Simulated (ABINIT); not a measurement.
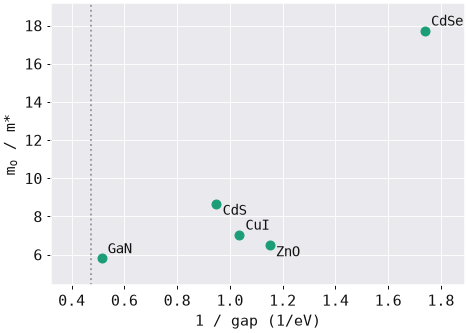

Inverse electron mass at the conduction-band bottom at Γ (harmonic mean of the principal masses, from density-functional perturbation theory in ABINIT) against the inverse direct gap on the same cell, functional and potentials, for wurtzite compounds. No spin polarisation, no spin-orbit coupling; potentials: PseudoDojo NC SR PBE v0.4.1 standard and PseudoDojo NC SR PBEsol v0.4.1 standard.

```
compound  functional  a (Å)  gap at Γ (eV)  m*/m0
    CdSe      PBEsol  4.300          0.575  0.056
     ZnO         PBE  3.249          0.869  0.154
     CuI      PBEsol  4.310          0.966  0.142
     CdS      PBEsol  4.150          1.054  0.115
     GaN      PBEsol  3.180          1.948  0.172
```

ZnS (PBEsol, a = 3.811 Å) has a gap of 2.110 eV (dotted line). Estimate its electron mass.

Answer. The two-band k·p rule m0/m* = 1 + Ep/Eg turns each pair into an energy Ep: CdSe 9.6, ZnO 4.8, CuI 5.8, CdS 8.1 and GaN 9.4 eV, with a median of 8.1 eV. Ep varies from compound to compound, so the gap fixes the mass only roughly. With the median, m*/m0 = 1/(1 + 8.1/2.110) = 0.207. The run gives 0.168 (Ep = 10.5 eV), so the estimate is 23 % high.

This Ep is only what the two-band rule gives at this level of theory; tabulated Kane energies are larger. An understated gap makes such a mass too light. Spin-orbit coupling is left out, which matters for I and Se. ZnO: the cell was built from a pattern and not relaxed, so its bond lengths can be off. The usual form of CuI is zincblende. The usual form of ZnS is zincblende, though both occur.

Time and hardware: 12 timed runs behind this (inputs of 4 atoms) needed 36 s to 21 min of wall time each (median 5.5 min), on 1 to 4 threads or MPI ranks of various AMD EPYC, Arm Neoverse and Intel Xeon processors. Among them: PBE single point, 3.6 min on one thread; PBEsol single point (5 runs), 36 s to 5.9 min each on 1 to 4 threads or MPI ranks. Launch command of the longest: `abinit run.abi > log 2>&1`. The times give a sense of scale, and aren't a controlled comparison. The hosts were shared with other jobs.
